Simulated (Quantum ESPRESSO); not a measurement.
**Run report: Al₃Cu₂, single-point calculation (part 2 of 2)**

The same run, continued: Al₃Cu₂ (5 atoms in the cell); Kohn-Sham DFT of a periodic cell, PBE, SSSP 1.3 efficiency PBE, no spin polarisation (Quantum ESPRESSO 7.5); cutoff 748.31 eV, 8×8×6 k-mesh, fermi-dirac of 0.05 eV. The structure derives from a Materials Project entry. The volume is scaled by 0.98.

Output, continued:
```
     1.5110   2.3784   3.8030   4.4215   4.9406   5.1453   5.2929   5.4656
     5.6804   5.6968   5.9001   6.0147   6.5019   7.0790   8.7392  10.2336
    11.1878  11.3765  14.5951  14.8532  16.9581  17.4369  17.7574

          k = 0.0000-0.5774 0.0000 (  3294 PWs)   bands (ev):

     1.4437   2.0125   4.0630   4.9283   5.2081   5.2229   5.5580   5.6077
     5.6787   5.9095   5.9502   6.1425   7.1577   7.2063   7.6575   9.4922
    10.2656  10.6750  13.2854  14.1402  15.1199  15.2161  18.7822

          k = 0.0000-0.5774 0.1366 (  3292 PWs)   bands (ev):

     1.6038   2.1362   4.0298   4.7004   5.1744   5.2269   5.5262   5.5789
     5.6393   5.8617   5.9102   6.0909   6.4995   7.3355   7.4282  10.2365
    10.7698  11.4642  12.0579  13.8167  15.5577  16.9183  18.9218

          k = 0.0000-0.5774 0.2732 (  3300 PWs)   bands (ev):

     2.0662   2.4633   3.7264   4.1372   4.9347   5.2444   5.4049   5.5602
     5.5786   5.6465   5.9154   6.0399   6.1507   6.8635   8.0289  10.6741
    10.7635  11.6594  13.2314  13.9535  17.3536  18.2876  18.6257

          k = 0.0000-0.5774-0.4098 (  3312 PWs)   bands (ev):

     2.6101   2.6919   3.1510   3.8093   4.8196   5.2755   5.3244   5.5473
     5.5682   5.5810   5.9169   6.0256   6.1039   6.7237   8.4710  10.0953
    11.0571  11.2813  15.4639  15.6564  15.8219  16.7786  18.4113

          k = 0.1250 0.2165 0.0000 (  3289 PWs)   bands (ev):

    -0.6134   3.9473   4.1790   4.9317   4.9457   5.1121   5.2491   5.6480
     5.6575   5.9096   6.0734   6.7118   6.8004   7.5982   8.0644  12.0288
    12.3069  12.9801  13.2168  13.5110  14.3282  16.1678  16.4235

          k = 0.1250 0.2165 0.1366 (  3285 PWs)   bands (ev):

    -0.4556   3.2487   4.3452   4.7941   4.9580   5.1481   5.2522   5.6471
     5.6910   5.8877   6.0813   6.1209   7.5615   8.1670   8.4544  11.4006
    11.9979  12.3577  12.7118  14.8042  15.5689  15.8785  15.9160

          k = 0.1250 0.2165 0.2732 (  3304 PWs)   bands (ev):

    -0.0084   2.1256   4.4657   4.7747   4.9125   5.1325   5.2135   5.6600
     5.7678   5.8639   5.9541   6.0581   8.0341   8.6040   9.5541  10.5336
    11.4228  12.6452  12.9692  14.3958  14.8383  16.1733  16.7308

          k = 0.1250 0.2165-0.4098 (  3294 PWs)   bands (ev):

     0.4306   1.4248   4.5150   4.7883   4.8909   5.1139   5.1872   5.6633
     5.8104   5.8738   5.9444   5.9990   8.5878   8.7961   9.1943  10.0023
    12.9393  13.0546  13.1946  13.4052  14.3256  14.7200  17.2079

          k = 0.1250 0.3608 0.0000 (  3299 PWs)   bands (ev):

     0.1200   3.7471   4.0343   4.7981   5.0635   5.2255   5.3121   5.6026
     5.6750   5.8713   6.0229   6.3190   6.9159   7.1331   7.4041  11.0336
    11.5936  12.0188  12.6031  13.2158  14.4323  16.6477  17.0246

          k = 0.1250 0.3608 0.1366 (  3300 PWs)   bands (ev):

     0.2774   3.6107   3.8652   4.7448   5.0668   5.1325   5.3511   5.6397
     5.6999   5.8382   5.9880   6.0999   6.4740   7.2755   8.5572   9.9450
    11.4823  11.9160  13.5617  14.2626  14.8858  15.5213  17.3140

          k = 0.1250 0.3608 0.2732 (  3295 PWs)   bands (ev):

     0.7217   2.7244   4.0353   4.6795   5.0444   5.0707   5.3003   5.5307
     5.7199   5.8437   5.9092   5.9618   6.7057   7.6374   8.2725   9.7526
    11.7081  12.2919  14.2813  14.7749  15.6890  16.0772  17.1505

          k = 0.1250 0.3608-0.4098 (  3296 PWs)   bands (ev):

     1.1589   2.0760   4.1866   4.6354   5.0158   5.0841   5.2155   5.4591
     5.7010   5.8309   5.8988   5.9603   7.0510   7.5602   8.1703   9.2287
    12.7332  12.8294  14.1510  14.6165  15.3161  16.0617  17.7981

          k = 0.1250 0.5052 0.0000 (  3302 PWs)   bands (ev):

     1.1579   2.5772   3.9678   4.9116   5.1307   5.1870   5.5194   5.6268
     5.7139   5.8952   5.9625   6.0217   6.5311   7.3623   7.7672   9.7745
    10.5950  11.6364  12.2428  12.9489  16.2983  16.5546  17.0774

          k = 0.1250 0.5052 0.1366 (  3300 PWs)   bands (ev):

     1.3173   2.6817   3.9087   4.8923   4.9588   5.1664   5.4803   5.6186
     5.7526   5.7894   5.9229   5.9599   6.4670   6.7906   7.8498   9.8910
    11.3276  11.5927  12.1749  14.3747  15.1843  16.8177  18.0968

          k = 0.1250 0.5052 0.2732 (  3304 PWs)   bands (ev):

     1.7613   2.9582   3.5565   4.5576   4.6811   5.1712   5.3812   5.5034
     5.6237   5.7467   5.8710   6.0975   6.1035   6.9899   7.4480   9.4683
    11.9305  12.4565  13.9452  14.4291  16.2622  17.1283  18.2856

          k = 0.1250 0.5052-0.4098 (  3310 PWs)   bands (ev):

     2.1894   2.9318   3.3812   4.1232   4.7215   5.1879   5.2772   5.4567
     5.5788   5.7182   5.8596   6.0307   6.2681   6.7959   7.7108   8.9265
    12.4895  12.6239  15.2077  15.4737  16.4088  17.0392  17.2589

          k = 0.2500 0.4330 0.0000 (  3295 PWs)   bands (ev):

     1.0030   3.3682   3.5262   4.8331   5.0260   5.1820   5.5059   5.6520
     5.7153   5.8526   5.9000   6.0012   6.2035   7.6101   7.6282  10.2954
    11.0638  11.2521  12.0563  13.8797  13.9051  18.1607  18.6008

          k = 0.2500 0.4330 0.1366 (  3308 PWs)   bands (ev):

     1.1563   3.4942   3.5645   4.4889   5.0605   5.1375   5.4641   5.5844
     5.6616   5.8481   5.9479   6.0632   6.1857   6.7438   8.1361   9.5597
    10.8669  12.7207  13.1307  14.0258  14.1804  17.2652  17.5765

          k = 0.2500 0.4330 0.2732 (  3304 PWs)   bands (ev):

     1.5911   3.3700   3.7962   4.0494   4.9379   5.0410   5.3516   5.4247
     5.6182   5.8244   5.9165   5.9855   6.3369   6.7880   7.4288   8.6456
    12.5405  14.0927  14.3533  14.7158  15.5273  16.2785  16.5386

          k = 0.2500 0.4330-0.4098 (  3324 PWs)   bands (ev):

     2.0278   2.8318   3.9138   4.2792   4.6763   4.9708   5.2625   5.4084
     5.5837   5.8149   5.9154   5.9434   6.5548   6.9027   7.0262   8.2097
    14.1020  14.5482  14.9538  14.9695  15.7163  16.1282  17.3582

          k = 0.2500 0.5774 0.0000 (  3297 PWs)   bands (ev):

     1.9757   2.3942   3.3665   4.9617   4.9731   5.1220   5.6485   5.6781
     5.7911   5.8423   5.8695   5.8874   5.8909   7.8580   8.0582   9.6470
    10.5925  10.9492  11.7444  13.7249  16.1522  16.3471  18.7016

          k = 0.2500 0.5774 0.1366 (  3305 PWs)   bands (ev):

     2.1326   2.5221   3.4499   4.7879   4.8889   5.0893   5.5356   5.6085
     5.6776   5.8282   5.8826   5.9337   6.1228   7.0748   7.5754   9.2074
    11.4420  11.8046  12.9346  13.8997  16.2664  16.4467  17.5414

          k = 0.2500 0.5774 0.2732 (  3310 PWs)   bands (ev):

     2.5849   2.8566   3.6573   4.2483   4.5338   4.9690   5.4111   5.4718
     5.5342   5.8046   5.9053   6.0448   6.3897   6.4783   6.8918   8.3424
    13.4582  13.5758  14.3161  14.9248  16.1453  16.6438  17.2449

          k = 0.2500 0.5774-0.4098 (  3320 PWs)   bands (ev):

     3.1039   3.1167   3.5351   4.0084   4.1103   4.8618   5.3477   5.4429
     5.4753   5.7903   5.9150   6.1184   6.2831   6.5747   6.6796   7.9572
    14.4667  14.5029  15.9744  16.1262  16.1969  16.5219  16.8906

          k = 0.0000 0.1443-0.1366 (  3294 PWs)   bands (ev):

    -0.8289   2.9850   4.4907   4.8236   4.8603   5.1711   5.1893   5.6966
     5.7134   5.9312   6.1129   6.1187   8.0832   8.8275   9.5304  11.4029
    12.4260  12.8541  13.8654  14.0153  14.4079  14.8820  16.0248

          k = 0.0000 0.1443-0.2732 (  3287 PWs)   bands (ev):

    -0.3801   1.7998   4.6272   4.7954   4.8163   5.1419   5.1615   5.7580
     5.7920   5.8676   6.0134   6.1006   9.1174  10.0788  10.1185  11.6646
    11.7560  11.7600  13.2527  13.5456  14.4565  15.0974  15.2858

          k = 0.0000 0.2887-0.1366 (  3290 PWs)   bands (ev):

    -0.2719   3.3847   4.3151   4.5620   5.0261   5.2323   5.2515   5.5179
     5.6762   5.8982   6.1272   6.1688   7.0043   8.3298   8.5119  10.8286
    11.1379  12.5328  13.2017  14.5720  14.7876  15.9129  16.7483

          k = 0.0000 0.2887-0.2732 (  3292 PWs)   bands (ev):

     0.1734   2.2941   4.4111   4.6389   4.9733   5.1780   5.2125   5.5498
     5.7297   5.8765   5.9235   6.0970   7.3658   8.8516   9.0567  11.1325
    11.2504  11.5081  12.5090  14.9854  16.1386  16.2964  16.8044

          k = 0.0000 0.4330-0.1366 (  3303 PWs)   bands (ev):

     0.6264   3.2561   4.0957   4.2578   5.2154   5.3087   5.3234   5.4862
     5.6275   5.9029   6.0535   6.1325   6.4948   7.7438   7.8156  10.4830
    10.5689  11.9957  12.1631  14.0556  15.4630  17.2147  17.4205

          k = 0.0000 0.4330-0.2732 (  3302 PWs)   bands (ev):

     1.0623   3.0548   3.6616   4.2619   5.1775   5.1984   5.2635   5.4213
     5.6391   5.7767   5.8948   6.0842   6.5004   7.3751   8.3219  10.8031
    10.8635  11.9910  12.2274  14.9791  16.5705  17.4734  18.4096

          k =-0.1250 0.3608-0.1366 (  3300 PWs)   bands (ev):

     0.2747   3.6222   4.1477   4.2827   5.1181   5.2260   5.3429   5.4955
     5.6545   5.8860   6.0775   6.1776   6.4997   7.3564   8.2963  10.6830
    10.9551  11.9054  13.2782  14.1132  15.0865  15.5469  17.7889

          k =-0.1250 0.3608-0.2732 (  3295 PWs)   bands (ev):

     0.7160   2.7560   4.1855   4.3869   5.0689   5.1966   5.2529   5.4362
     5.6840   5.8395   5.9055   6.0425   6.7821   7.7733   8.1133   9.8219
    11.8199  12.3455  13.5985  14.7315  15.8491  16.4577  17.1777

          k =-0.1250 0.5052-0.1366 (  3300 PWs)   bands (ev):

     1.3063   2.7196   4.0165   4.4876   5.1410   5.2173   5.4777   5.5542
     5.6269   5.8852   5.9311   6.0379   6.5280   6.9747   7.5534  10.3916
    10.8898  11.6006  12.1259  14.3943  15.1430  16.7381  18.5163

          k =-0.1250 0.5052-0.2732 (  3304 PWs)   bands (ev):

     1.7356   3.0701   3.6525   4.0732   4.9553   5.2143   5.3253   5.4672
     5.6003   5.7418   5.8739   6.0208   6.3749   6.9728   7.3684   9.4883
    11.9579  12.8215  13.1355  14.7385  16.1239  17.3836  18.1284

     the Fermi energy is    10.2506 ev

!    total energy              =    -544.75632412 Ry
     total all-electron energy =     -8076.944201 Ry
     estimated scf accuracy    <          1.1E-10 Ry
     smearing contrib. (-TS)   =      -0.00061413 Ry
     internal energy E=F+TS    =    -544.75570998 Ry

     The total energy is F=E-TS. E is the sum of the following terms:
     one-electron contribution =    -118.61827277 Ry
     hartree contribution      =      94.66969184 Ry
     xc contribution           =     -97.11730516 Ry
     ewald contribution        =    -139.88531433 Ry
     one-center paw contrib.   =    -283.80450957 Ry

     convergence has been achieved in  12 iterations

     Forces acting on atoms (cartesian axes, Ry/au):

     atom    1 type  1   force =     0.00000000    0.00000000   -0.00059588
     atom    2 type  1   force =    -0.00000000   -0.00000000    0.00059588
     atom    3 type  2   force =    -0.00000000   -0.00000000   -0.00444784
     atom    4 type  2   force =     0.00000000   -0.00000000    0.00444784
     atom    5 type  2   force =    -0.00000000    0.00000000    0.00000000

     Total force =     0.006346     Total SCF correction =     0.000006

     Computing stress (Cartesian axis) and pressure

          total   stress  (Ry/bohr**3)                   (kbar)     P=       62.64
   0.00042759   0.00000000   0.00000000           62.90        0.00        0.00
   0.00000000   0.00042759   0.00000000            0.00       62.90        0.00
   0.00000000   0.00000000   0.00042218            0.00        0.00       62.10

=------------------------------------------------------------------------------=
   JOB DONE.
=------------------------------------------------------------------------------=
```

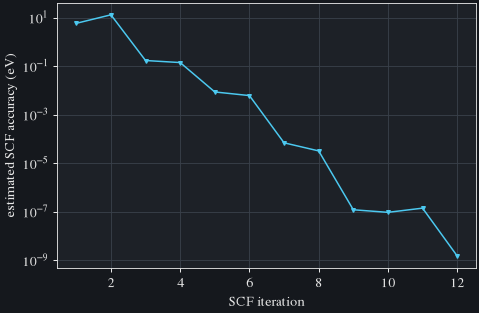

Convergence of the self-consistent field: estimated SCF accuracy against the iteration. The field takes 12 iterations in all.

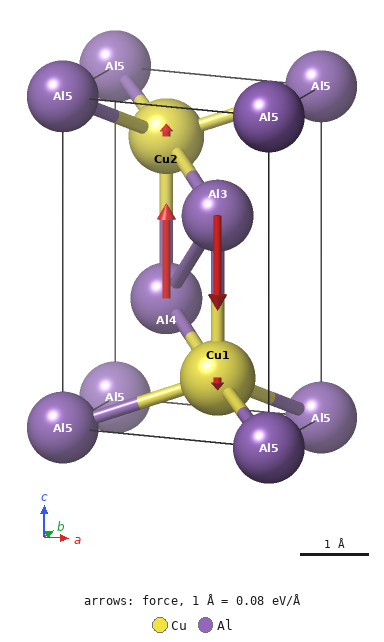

Forces on the atoms as red arrows (ball-and-stick view of the cell of the calculation, seen slightly off an axis; atoms are numbered from 1 in the order of the input). The largest act on Al3, Al4 (0.11 eV/Å). The geometry is not a stationary point of this energy.

The run was set up as follows.

The input:
```
&CONTROL
  calculation = 'scf'
  prefix = 'pwscf'
  outdir = './tmp'
  pseudo_dir = './pseudo'
  tprnfor = .true.
  tstress = .true.
  disk_io = 'nowf'
/
&SYSTEM
  ibrav = 0
  nat = 5
  ntyp = 2
  ecutwfc = 55
  ecutrho = 440
  nbnd = 23
  occupations = 'smearing'
  smearing = 'fd'
  degauss = 0.00367493
/
&ELECTRONS
  conv_thr = 1d-09
  electron_maxstep = 120
  mixing_beta = 0.5
/
ATOMIC_SPECIES
Cu    63.5460 Cu.paw.z_11.ld1.psl.v1.0.0-low.upf
Al    26.9815 Al.pbe-n-kjpaw_psl.1.0.0.UPF
CELL_PARAMETERS angstrom
   4.0644880466    0.0000000000    0.0000000000
  -2.0322440233    3.5199499017    0.0000000000
   0.0000000000    0.0000000000    4.9592691085
ATOMIC_POSITIONS crystal
Cu     0.6666666667    0.3333333333    0.1604878700
Cu     0.3333333333    0.6666666667    0.8395121300
Al     0.6666666667    0.3333333333    0.6500746500
Al     0.3333333333    0.6666666667    0.3499253500
Al     0.0000000000    0.0000000000    0.0000000000
K_POINTS automatic
8 8 6 0 0 0
```

Launch command:
```bash
OMP_NUM_THREADS=1 pw.x -in pw.in > pw.out
```

Summary:

```tsv
quantity	value
outcome	converged
space group (tolerance 0.01 Å)	P-3m1 (164)
electrons treated	31
free energy	−7411.7874 eV
Fermi energy	10.251 eV
gap on the k-point mesh	none (metallic)
pressure	6.26 GPa
largest force (length of the vector)	0.114 eV/Å
hardware	1 thread of Arm Neoverse V2, 24 GiB of memory available, shared host
wall time	98 s
peak memory	0.35 GiB
```

Remarks:

The cell is under a pressure of 6.3 GPa at this level, so it is not at its equilibrium volume.
